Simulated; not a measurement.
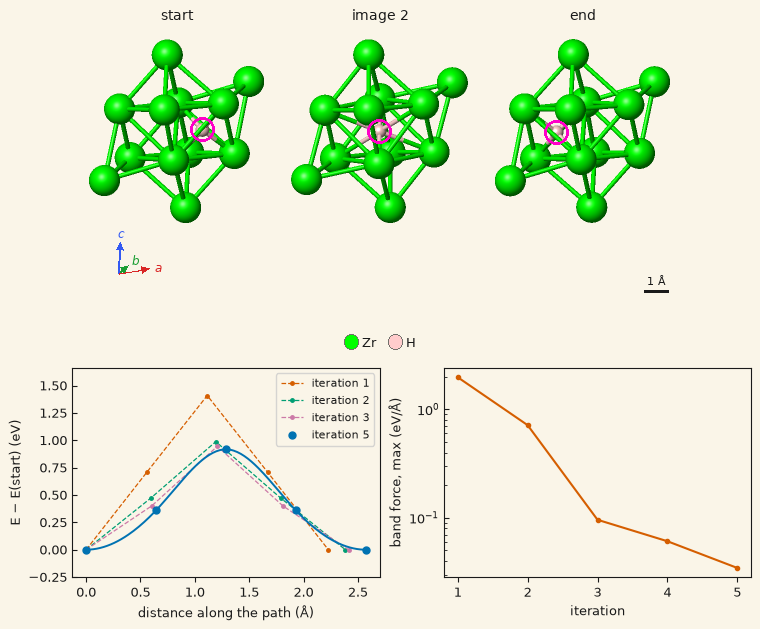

NEB run on a defect cell of composition Zr$_{18}$H (19 atoms in the cell). Images are numbered from 0 (start) to 4 (end). The plot follows the band through its iterations. Style: ball-and-stick. Shown: the atoms within 4.1 Å of the middle of the path, slightly off an axis. The moving atom is ringed, with any periodic copies. Bonds to atoms that aren't drawn are left out.

Method: DFT PBE, scalar-relativistic, plane waves, PAW.

Input file:
```yaml
crystal:
  lattice:
    - [-4.8517212585, 2.8011425747, 5.1654655887]
    - [0.0, -5.6022851492, 5.1654655887]
    - [4.8517212585, 2.8011425746, 5.1654655887]
  atoms:
    - { symbol: Zr, position: [0.5278050969, 0.5277545051, 0.1955827562] }
    - { symbol: Zr, position: [0.8610946368, 0.1944677172, 0.1955740437] }
    - { symbol: Zr, position: [0.1955811203, 0.5277492629, 0.5278066396] }
    - { symbol: Zr, position: [0.1886742176, 0.8553367765, 0.1886714337] }
    - { symbol: Zr, position: [0.529870213, 0.1965216817, 0.5298649502] }
    - { symbol: Zr, position: [0.8589172429, 0.5255830034, 0.8589169923] }
    - { symbol: Zr, position: [0.8610957269, 0.8622454497, 0.5277938551] }
    - { symbol: Zr, position: [0.1955754005, 0.1944700826, 0.8610884804] }
    - { symbol: Zr, position: [0.527793162, 0.8622484157, 0.8610950338] }
    - { symbol: Zr, position: [0.4758931211, 0.8031954838, 0.475905141] }
    - { symbol: Zr, position: [0.8058965815, 0.4725978026, 0.4704959286] }
    - { symbol: Zr, position: [0.1377303535, 0.8044329818, 0.8039523971] }
    - { symbol: Zr, position: [0.136490109, 0.1426061352, 0.4759091804] }
    - { symbol: Zr, position: [0.4704873003, 0.4725997032, 0.8059044647] }
    - { symbol: Zr, position: [0.8039432725, 0.8044369808, 0.1377414418] }
    - { symbol: Zr, position: [0.8058924018, 0.1371874582, 0.8058999542] }
    - { symbol: Zr, position: [0.137722268, 0.4706543616, 0.1377279667] }
    - { symbol: Zr, position: [0.4759011597, 0.1426131646, 0.1364940253] }
    - { symbol: H, position: [0.3199768903, -0.0133042719, 0.3199810696] }
basis:
  ecutwfc: 420
  xc_grid: 2
kpoints:
  mp_grid: { grid: [3, 3, 3], shift: [0.0, 0.0, 0.0] }
hamiltonian:
  xc: pbe
scf:
  occupations: { method: gaussian, width: 0.1 }
output:
  forces: true
neb:
  images: 3
  f_tol: 0.05
  max_iterations: 70
  order_check: false
  final_atoms:
    - { symbol: Zr, position: [0.5274333791, 0.5274409315, 0.1961458752] }
    - { symbol: Zr, position: [0.8574241529, 0.1968432243, 0.1907271981] }
    - { symbol: Zr, position: [0.1955918916, 0.5293900608, 0.5288963525] }
    - { symbol: Zr, position: [0.196839308, 0.8574321737, 0.1907201688] }
    - { symbol: Zr, position: [0.5293809362, 0.1956029798, 0.5289003516] }
    - { symbol: Zr, position: [0.8628374048, 0.5274367518, 0.8607355307] }
    - { symbol: Zr, position: [0.8574281923, 0.8574402123, 0.5301378495] }
    - { symbol: Zr, position: [0.1956053667, 0.1956110653, 0.8626789717] }
    - { symbol: Zr, position: [0.5274288686, 0.862846033, 0.8607336302] }
    - { symbol: Zr, position: [0.4722382996, 0.8055401713, 0.4710849176] }
    - { symbol: Zr, position: [0.8055394782, 0.4722376065, 0.4710878836] }
    - { symbol: Zr, position: [0.1377505772, 0.8055282365, 0.8055788283] }
    - { symbol: Zr, position: [0.1446618996, 0.1446591158, 0.4779965568] }
    - { symbol: Zr, position: [0.4744163411, 0.4744160904, 0.80775033] }
    - { symbol: Zr, position: [0.8034683832, 0.8034631203, 0.1368116516] }
    - { symbol: Zr, position: [0.8055266937, 0.137752213, 0.8055840704] }
    - { symbol: Zr, position: [0.1377592896, 0.4722386966, 0.1388656162] }
    - { symbol: Zr, position: [0.4722448529, 0.1377579329, 0.1388632507] }
    - { symbol: H, position: [0.0133522637, 0.0133564431, 0.3466376052] }
```

Command:
```bash
dft run input.yaml --threads 4 --pin off --max-ram 8192MiB --backend cpu --events-out ev --progress --plain --runs-dir out
```

How did the profile develop, and is the result final?

Answer. The run is converged, with reservations. The band converged in 5 iterations. The largest component of the band force went from 2 to 0.035 eV/Å. The climbing image converged on the top of the path. Its curvatures weren't checked. The first iteration put the highest image at 1.41 eV. The two ends have the same energy, and the highest point, image 2, lies 0.92 eV above the start.

Limits of the set-up: the periodic images lie only 7.6 Å apart, so the values are limited by the cell's size.

The PBE path search behind this (19 atoms in its input) needed 2.2 min of wall time on 4 threads of AMD EPYC 9R45 (Zen 5), with a peak memory of 3.3 GiB. The host was shared with other jobs. The program was a development build.
